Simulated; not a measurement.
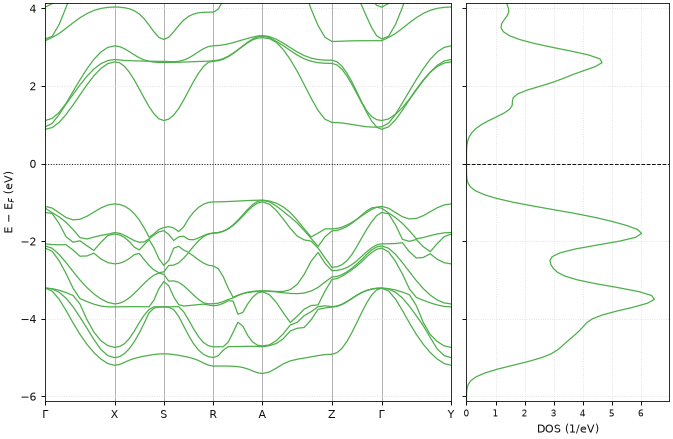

Band structure and density of states. Energies are counted from the Fermi level. The path runs straight from each named point to the next. The DOS curve is built from the levels of the k mesh with Gaussians 0.55 eV wide, which also blur the band edges; ripples of that width can come from the mesh.

The material is BaTiO$_{3}$, space group Amm2, 5 atoms in the primitive cell; a = 3.99 Å, b = 4.02 Å, c = 4.02 Å, α = 89.83°, β = 90.00°, γ = 90.00°.

Method: LDA, all-electron LAPW, no spin polarisation, no spin-orbit coupling, 7×7×7 k mesh, Fermi-Dirac smearing of 0.05 eV.

Is there a gap? Give its size, its kind and where the band edges lie.

Answer. A semiconductor. The gap along this path is 1.82 eV and indirect, from the valence-band top at A to the conduction-band bottom at Γ; the smallest direct gap is 1.99 eV, at Γ. At R the top valence band lies only 0.05 eV lower.

How much do the top valence band and the lowest conduction band disperse along the path?

Answer. The top valence band spans 1.0 eV and the lowest conduction band 2.4 eV.

LDA, GGA and most meta-GGA functionals understate gaps. The cell is at −9 GPa in this functional. In reduced coordinates of the cell that was run, X is (0, 0.499, −0.499), S is (0, 0, −0.5), R is (−0.5, 0, −0.5), A is (−0.5, 0.499, −0.499), Z is (−0.5, 0, 0) and Y is (0, −0.5, −0.5).

A run of the LDA band structure behind this (5 atoms in its input) took 41 s of wall time on 4 threads of Intel Xeon Platinum 8375C (Ice Lake), with a peak memory of 0.76 GiB. The command was `dft run input.yaml --threads 4 --pin off --max-ram 12288MiB --backend cpu --events-out ev --progress --plain --runs-dir out`. The host was shared with other jobs. The program was a development build.
